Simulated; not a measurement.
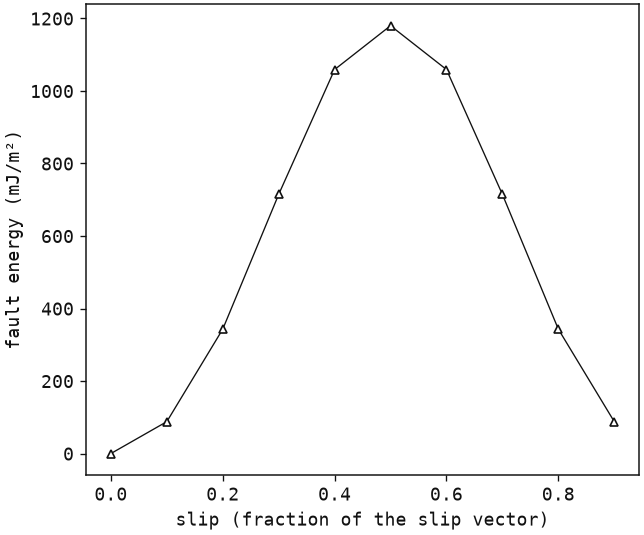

Plotted: fault energy against slip for SnSe₂, space group P-3m1 (No. 164).

Structure:
```
CELL_PARAMETERS angstrom
1.90550 -3.30042 0.00000
0.00000 0.00000 -6.13700
11.43300 6.60084 0.00000
ATOMIC_POSITIONS crystal
Sn 0.00000 0.00000 0.87500
Sn 0.50000 0.00000 0.12500
Sn 0.00000 0.00000 0.37500
Sn 0.50000 0.00000 0.62500
Se 0.50000 0.75000 0.95833
Se 0.00000 0.75000 0.20833
Se 0.50000 0.75000 0.45833
Se 0.00000 0.75000 0.70833
Se 0.00000 0.25000 0.04167
Se 0.50000 0.25000 0.29167
Se 0.00000 0.25000 0.54167
Se 0.50000 0.25000 0.79167
```

Calculation: rigid slide of a crystal across a plane by tilting cell vector c, one fault a cell, unrelaxed, by plane-wave density functional theory with PAW datasets, free energies less that of the undisturbed cell; scalar-relativistic. Level: PBE with D3(BJ), no spin polarisation.

wave cutoff 420 eV; k mesh 7×5×2; occupations Gaussian; smearing width 0.05 eV; k shift (0, 0, 0) (mesh steps); start as given; height of the cut 0 (fraction of cell vector c); slip vector (1, 0) (multiples of cell vectors a and b).

The points at slip 0.6, 0.7, 0.8 and 0.9 follow from computed ones by symmetry.

From this curve and the settings, what does the calculation give for the shear traction and gap on the k mesh at the same points?

The shear traction goes from 0.00 GPa at slip 0.0 to −4.59 GPa at 0.9, not monotonically, with a high of 10.25 GPa at 0.3 and a low of −10.25 GPa at 0.7. The gap on the k mesh is closed at 5 of the 10 points and is largest, 0.759 eV, at 0.0.

| slip (fraction of the slip vector) | shear traction (GPa) | gap on the k mesh (eV) |
| --- | --- | --- |
| 0.0 | 0.00 | 0.759 |
| 0.1 | 4.59 | 0.559 |
| 0.2 | 8.61 | 0.218 |
| 0.3 | 10.25 | 0.000 |
| 0.4 | 6.55 | 0.000 |
| 0.5 | −0.01 | 0.000 |
| 0.6 | −6.55 | 0.000 |
| 0.7 | −10.25 | 0.000 |
| 0.8 | −8.61 | 0.218 |
| 0.9 | −4.59 | 0.559 |

Keep in mind: gap closes along the scan on a mesh chosen for the insulator; odd k mesh can miss points on the zone edge; reference crystal is not relaxed.

Time and hardware: 6 of the runs behind this (PBE+D3(BJ) single point; inputs of 12 atoms) took 35 to 58 s of wall time each (median 42 s), on 2 threads of Arm Neoverse V1. Launch command: `dft run input.yaml --threads 2 --pin off --max-ram 5120MiB --backend cpu --events-out ev --progress --plain --runs-dir out`. The hosts were shared, and the program was a development build.
